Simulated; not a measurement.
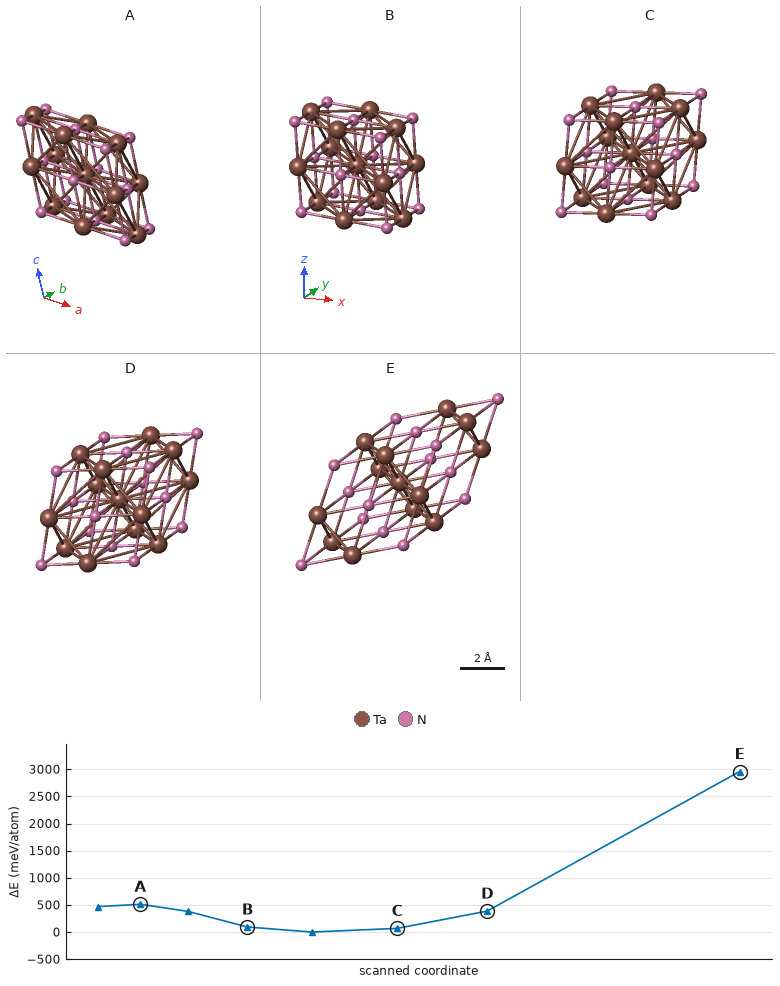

Frames of a one-coordinate scan of a crystal of TaN (Fm-3m). x, y and z are the Cartesian axes of the input. A ball-and-stick model of the conventional cell (4 times the calculation's cell), seen slightly off an axis. Lengths and directions refer to the drawn axes.

The calculation used DFT r2SCAN, scalar-relativistic, plane waves, PAW. Settings: plane-wave cutoff 500 eV; k-point mesh 26 × 26 × 26; occupations gaussian; smearing width 0.15 eV; no spin polarisation. Energies (free energies at the smearing named) are counted from the relaxed crystal.

What is being scanned?

Answer. The ratio of the cell's length along [111] to its lengths across, counted as 1 for the reference, is changed at fixed volume (a trigonal path), with the atoms kept at their fractional coordinates. In the frames the relative ratio is 0.60 (A), 0.85 (B), 1.20 (C), 1.41 (D), 2.00 (E). Of the computed points the lowest is at the relative ratio 1.00, 0 meV/atom. The end points stand at 468 meV/atom (0.50) and 2957 meV/atom (2.00). The distortion takes the space group from Fm-3m to R-3m, except for Pm-3m at 0.50. At the relative ratio 2.00 the cell of the drawing goes a 4.397 → 4.935 Å, b 4.397 → 4.935 Å, c 4.397 → 4.935 Å, α 90.0° → 60.0°, β 90.0° → 60.0°, γ 90.0° → 60.0°.

Cost: 8 of the runs behind this (r2SCAN single point; inputs of 2 atoms) took 19 to 82 s of wall time each (median 40 s), on one thread of Intel Xeon Platinum 8488C (Sapphire Rapids). Launch command: `dft run input.yaml --threads 1 --pin off --max-ram 2560MiB --backend cpu --events-out ev --progress --plain --runs-dir out`. The hosts were shared, and the program was a development build.
